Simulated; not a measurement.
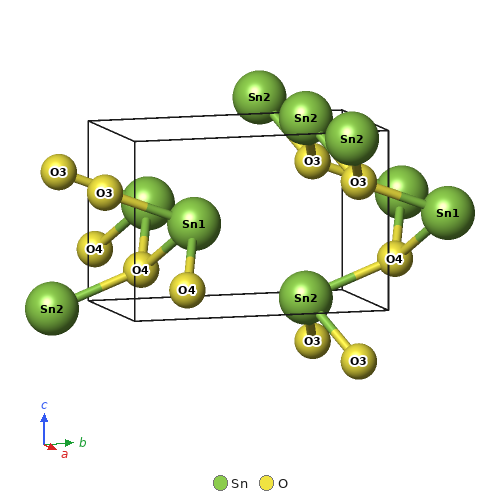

The system is SnO (Pmn2_1, No. 31; 4 atoms in the cell); the picture shows the reference structure. The energy is mapped over two homogeneous strains (x along [1 0 0], y along [0 1 0], z along [0 0 1] of the conventional cell). The first coordinate is: engineering shear strain xy; the second: equal normal strain along x and y. Nothing is relaxed (fractional coordinates fixed). Grid: 5 × 5 points; 15 points were computed and 10 follow by symmetry. Points are written as (first, second). Energies are in meV/atom, from the lowest grid point. Level of theory: DFT PBE+D3(BJ), scalar-relativistic, plane waves, PAW. Settings: cutoff 520 eV, k-mesh 8×6×8 in the order of the run's cell vectors, gaussian smearing 0.05 eV, no spin polarisation.

Its coordinates:

```
CELL_PARAMETERS angstrom
3.34824 0.00000 0.00000
0.00000 5.72364 0.00000
0.00000 0.00000 3.90708
ATOMIC_POSITIONS crystal
Sn 0.00000 0.23449 0.52734
Sn 0.50000 0.76551 0.02734
O 0.00000 0.88340 0.72266
O 0.50000 0.11660 0.22266
```

Range: engineering shear strain xy from −8 to 8 %; equal normal strain along x and y from −11.0 to 11.0 %.

Question: Predict the map.

Answer: The lowest grid point is at (0 %, 0.0 %). It is the only kind of minimum in the scanned range. The highest grid point, (−8 %, −11.0 %), lies 413 meV/atom above the lowest. The gap on the k-mesh is 1.3 eV at the lowest point and runs from 0.7 to 1.4 eV over the map.

```tsv
second ↓, first →	−8	−4	0	4	8
11.0	216	212	211	212	216
5.5	73	67	65	67	73
0.0	11	3	0	3	11
−5.5	100	89	85	89	100
−11.0	413	400	395	400	413
```

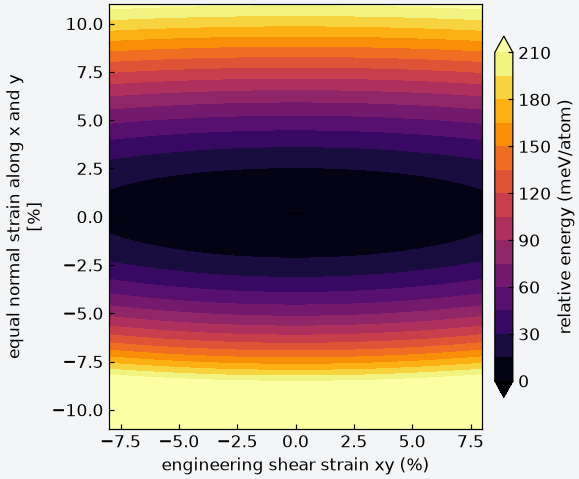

The picture shows filled contours, one colour for all values above the top of the scale. Between grid points the surface is interpolated.

Each point was launched as `dft run input.yaml --threads 1 --pin off --max-ram 2048MiB --backend cpu --events-out ev --progress --plain --runs-dir out`. Time for the 15 points that were run: 16 min on 1 thread of Arm Neoverse N1, with other jobs on the host.

PAW datasets: the set soft_1.
